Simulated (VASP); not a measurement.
**A series of single points on Nb**

System: Nb (Im-3m, 1 atom in the cell).
Method: Kohn-Sham DFT of a periodic cell, PBEsol, VASP PAW PBE potentials, recommended, no spin polarisation (VASP 6.6.1).

The 7 runs differ only in the geometry, by an even scaling of the cell at fixed fractional positions. The structure derives from an entry of the Crystallography Open Database.

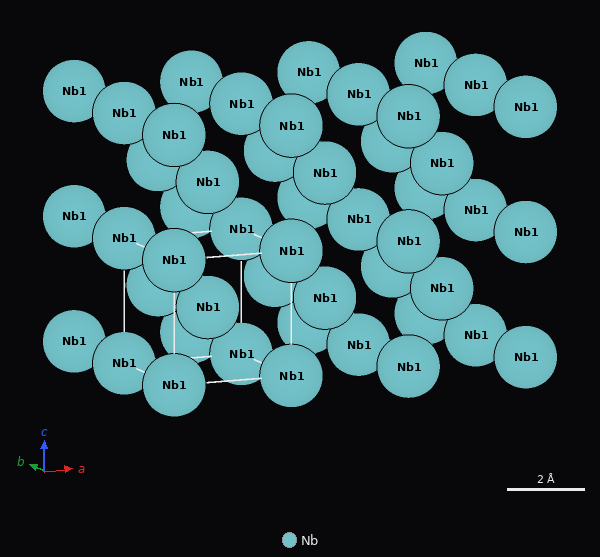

Figure 1. The structure of run 4 (spheres-only view of the cell 2 times as large as that of the calculation, set on its symmetry axes, repeated 3 × 2 × 2, seen slightly off an axis; atoms are numbered from 1 in the order of the input).

**INCAR of run 4**
```
SYSTEM = Nb
  ALGO = Normal
  EDIFF = 1E-7
  ENCUT = 520
  GGA = PS
  ISIF = 2
  ISMEAR = -1
  LASPH = .True.
  LCHARG = .True.
  LELF = .True.
  LREAL = .False.
  LVHAR = .True.
  LWAVE = .False.
  NBANDS = 12
  NELM = 80
  PREC = Accurate
  SIGMA = 0.05
```

**KPOINTS of run 4**
```
k-points
0
Gamma
  11 11 11
  0 0 0
```

**POSCAR of run 4**
```
Nb
1.0
   -1.6639500000      1.6639500000      1.6639500000
    1.6639500000     -1.6639500000      1.6639500000
    1.6639500000      1.6639500000     -1.6639500000
Nb
1
Direct
    0.0000000000      0.0000000000      0.0000000000
```

Command:
```bash
cat potpaw_PBE.64/Nb_sv/POTCAR > POTCAR
mpirun -np 1 vasp_std > vasp.out
```

Lattice vectors (Å) and fractional positions of run 4:
```
  -1.663950    1.663950    1.663950
   1.663950   -1.663950    1.663950
   1.663950    1.663950   -1.663950
Nb  0.000000  0.000000  0.000000
```

Run 6 has the same physical settings and fractional positions; its lattice vectors (Å) are:
```
  -1.685847    1.685847    1.685847
   1.685847   -1.685847    1.685847
   1.685847    1.685847   -1.685847
```

**Results, with one run withheld**

```csv
run,volume per atom (Å³),"free energy per atom, from the lowest run given (meV)",pressure (GPa)
1,17.322,1.75,2.55
2,17.691,0.00,−1.29
3,18.060,6.78,−4.83
4,18.428,21.37,−8.08
5,18.797,43.08,−11.04
6,19.165,?,?
7,19.534,105.48,−16.15
```

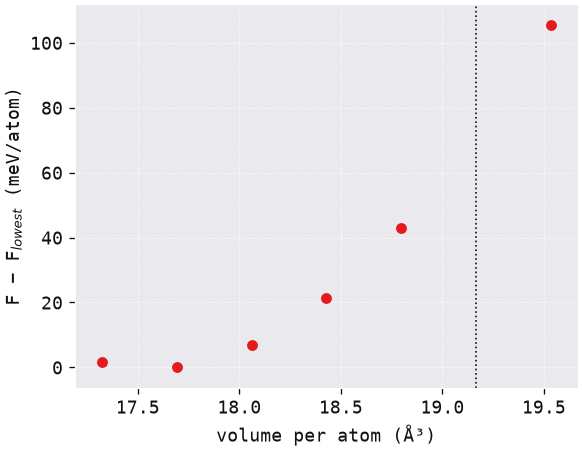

Figure 2. Free energy per atom of the runs given; the dotted line marks run 6.

What should run 6 give?

A cubic polynomial in V^(−2/3) (the Birch–Murnaghan form), fitted to the 6 runs given, misses them by at most 0.02 meV per atom. With x = V^(−2/3) − 0.14410 Å⁻², it reads F = 14.657 − 7930.3 x + 1.0526e+06 x² − 2.4029e+06 x³ (meV per atom). At run 6 it gives 71.27 meV per atom, and the run itself gives 71.35. The slope of the fit gives a pressure −dF/dV of −13.60 GPa there, and the run prints −13.72 GPa. The two needn't agree exactly: the fit is approximate, and the printed stress carries an error of its own. The fit has its minimum at 17.578 Å³ per atom, where V d²F/dV² gives 182 GPa: the bulk modulus at this level, since symmetry fixes the shape and the positions.

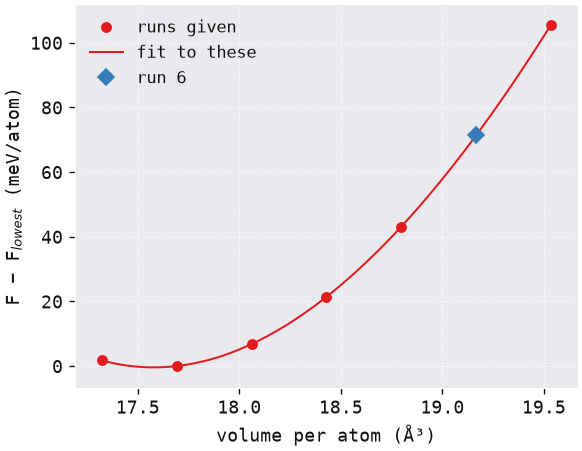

Figure 3. The fit and the withheld run.

**OSZICAR and lines of OUTCAR (run 6)**
```
N       E                     dE             d eps       ncg     rms          rms(c)
DAV:   1     0.114340048295E+03    0.11434E+03   -0.72595E+03  1352   0.107E+03
DAV:   2    -0.647437472832E+01   -0.12081E+03   -0.11624E+03  1468   0.381E+02
DAV:   3    -0.111511382143E+02   -0.46768E+01   -0.44971E+01  1940   0.652E+01
DAV:   4    -0.114379264045E+02   -0.28679E+00   -0.28475E+00  1900   0.148E+01
DAV:   5    -0.114467478277E+02   -0.88214E-02   -0.88189E-02  1980   0.229E+00    0.675E+00
DAV:   6    -0.109373423519E+02    0.50941E+00   -0.73581E-01  2156   0.106E+01    0.228E+00
DAV:   7    -0.108738408647E+02    0.63501E-01   -0.20099E-01  2224   0.542E+00    0.989E-01
DAV:   8    -0.108769852667E+02   -0.31444E-02   -0.12312E-02  1612   0.143E+00    0.684E-02
DAV:   9    -0.108770109533E+02   -0.25687E-04   -0.10172E-03  2312   0.351E-01    0.308E-02
DAV:  10    -0.108770232627E+02   -0.12309E-04   -0.15983E-05  1624   0.496E-02    0.102E-02
DAV:  11    -0.108770202785E+02    0.29842E-05   -0.43252E-06  1756   0.330E-02    0.253E-03
DAV:  12    -0.108770202228E+02    0.55740E-07   -0.30062E-07  1976   0.733E-03
   1 F= -.10877020E+02 E0= -.10869992E+02  d E =-.140573E-01
[... from OUTCAR:]
  free energy    TOTEN  =       -10.87702022 eV
  energy without entropy =      -10.86296296  energy(sigma->0) =      -10.86999159
 E-fermi :  10.1701     XC(G=0): -12.3123     alpha+bet :-18.0993
  free  energy   TOTEN  =       -10.8770202228 eV
  energy  without entropy=      -10.8629629581  energy(sigma->0) =      -10.86999159
```

Wall-clock times: PBEsol equation of state (6 runs), 4.6 to 4.8 s each; PBEsol single point, 4.8 s. They ran on one MPI rank of Intel Xeon 6975P-C (Granite Rapids). This isn't a like-for-like benchmark. The hosts were shared, so the times are rough.
